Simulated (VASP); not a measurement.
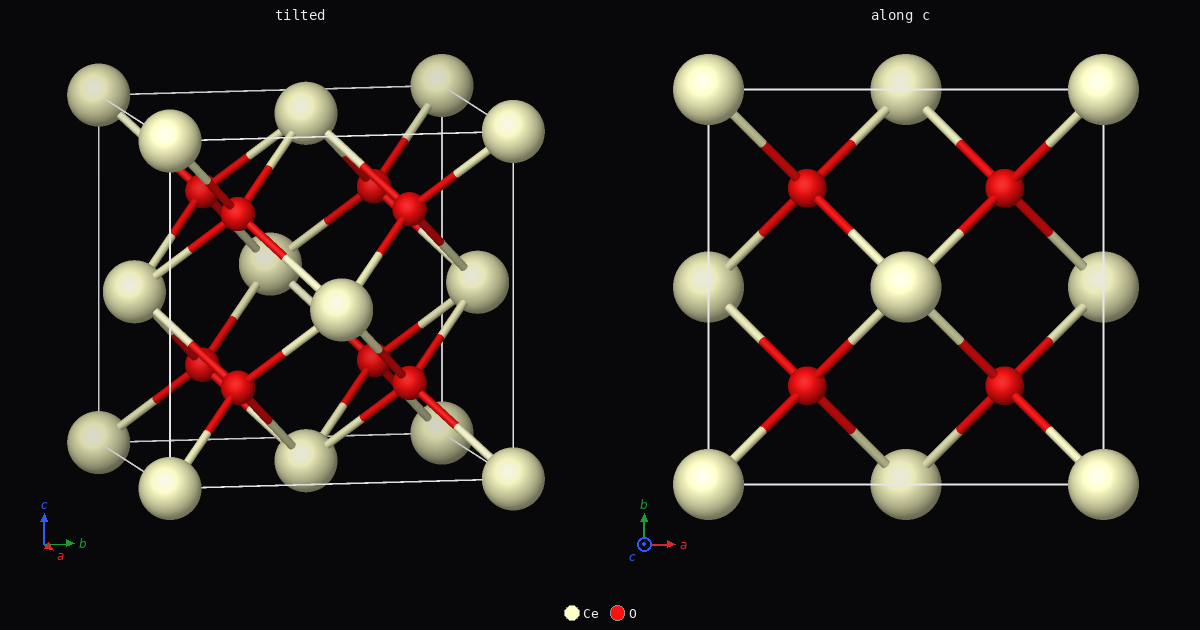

CeO₂, fluorite (CaF₂ type), space group Fm-3m (No. 225), a = 5.407 Å, b = 5.407 Å, c = 5.407 Å, α = 90.00°, β = 90.00°, γ = 90.00°. This ball-and-stick model is shown slightly off an axis and along the c axis. The conventional unit cell is drawn as a box. This one geometry was run with four functionals. The cell is a measured structure from the Crystallography Open Database.

Alike in all runs: VASP 6.6.1; VASP's PAW PBE potentials, release 64 (Ce, O); cutoff 520 eV; k mesh 6 × 6 × 6 on the run's cell of 3 atoms; occupations gaussian, width 0.02 eV; collinear spin, ferromagnetic start; no spin-orbit coupling.

| level | pressure (GPa) | gap (eV) |
| --- | --- | --- |
| PBE0 | ? | ? |
| HSE03 | -1.1 | 3.30 |
| HSE06 | -1.5 | 3.58 |
| r2SCAN-EpsX | 0.1 | 3.37 |

**What does PBE0 give?**

Pressure -1.3 GPa; gap 4.32 eV. That is between HSE06 and HSE03 in pressure.

**Order the levels by the equilibrium volume that these pressures point to, smallest first.**

HSE06 (-1.5 GPa), PBE0 (-1.3 GPa), HSE03 (-1.1 GPa), r2SCAN-EpsX (0.1 GPa). A higher pressure at one volume points to a larger equilibrium volume, as long as the bulk moduli are alike; rows a few tenths of a GPa apart can't be told apart.

Gaps are the least found on the k-mesh or band path.

Caveat: the magnetic or orbital state may not be the lowest; the mesh misses the band edges, which the band path finds closer together; rows whose functional differs from that of their potentials carry a shift in pressure and volume, which can reorder them.

Wall-clock times with 3 atoms in the input: HSE03 band structure, 59 min; PBE0 band structure, 60 min; HSE06 band structure, 62 min; r2SCAN-EpsX band structure, 67 min. They ran on 4 MPI ranks of Intel Xeon 6975P-C (Granite Rapids). Launch command: `mpirun -np 4 vasp_std > vasp.out`. This isn't a like-for-like benchmark. The hosts were shared with other jobs.
